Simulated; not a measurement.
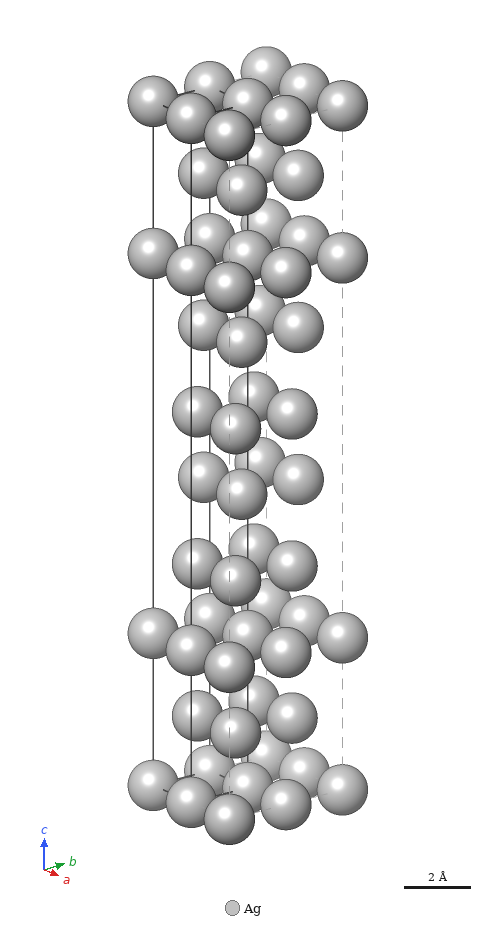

This spheres-only model is shown slightly off an axis. Solid lines give the unit cell, repeated here 2×2×1 times.

What can be read from this drawing?

The element is silver. Strictly the space group is C2/m (No. 12, within 0.01 Å). It is a distorted form of a rhombohedral (trigonal R) structure, space group R-3m (No. 166) within 0.25 Å: α-samarium (9R) type. The cell holds nine atoms. Ag is surrounded by twelve Ag at about 2.9 Å.

The model was built from a structure listed in the Materials Project. Later steps of the study changed the cell or its atoms. It was set up as input for a calculation with the program.

The r2SCAN cell relaxation behind this was stopped at its time limit after 5.8 min of wall time on one thread of Intel Xeon Platinum 8375C (Ice Lake). Shared host; development build.
